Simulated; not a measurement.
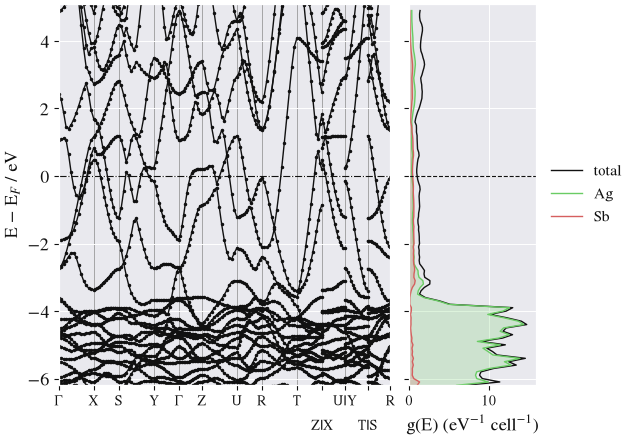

Describe the figure.

Band structure and density of states of Ag$_{3}$Sb, space group Pmm2 (No. 25), 4 atoms in the cell. DFT r2SCAN, scalar-relativistic, plane waves, PAW, no spin polarisation, 14×10×8 k mesh, Gaussian smearing of 0.1 eV. Energies are counted from the Fermi level. The partial curves are projected on Löwdin-orthogonalised atomic shells; they sum to less than the total at higher energies, where shells without a projector contribute.

A metal: 3 bands cross the Fermi level along this path. Bands cross the Fermi level on Γ–X, X–S, S–Y, Γ–Z, Z–U, U–R, R–T, T–Z, X–U and S–R, and not on Y–Γ and Y–T. At R the nearest levels lie 0.06 eV below and 1.37 eV above the Fermi level. The density of states at the Fermi level is about 1.1 per eV and cell (mean within 0.25 eV), or 0.28 per atom.

Run time: the r2SCAN single point behind this (4 atoms in its input) needed 4.5 min of wall time on one thread of Intel Xeon 6975P-C (Granite Rapids). The host was shared, so the time is rough. The program was a development build.
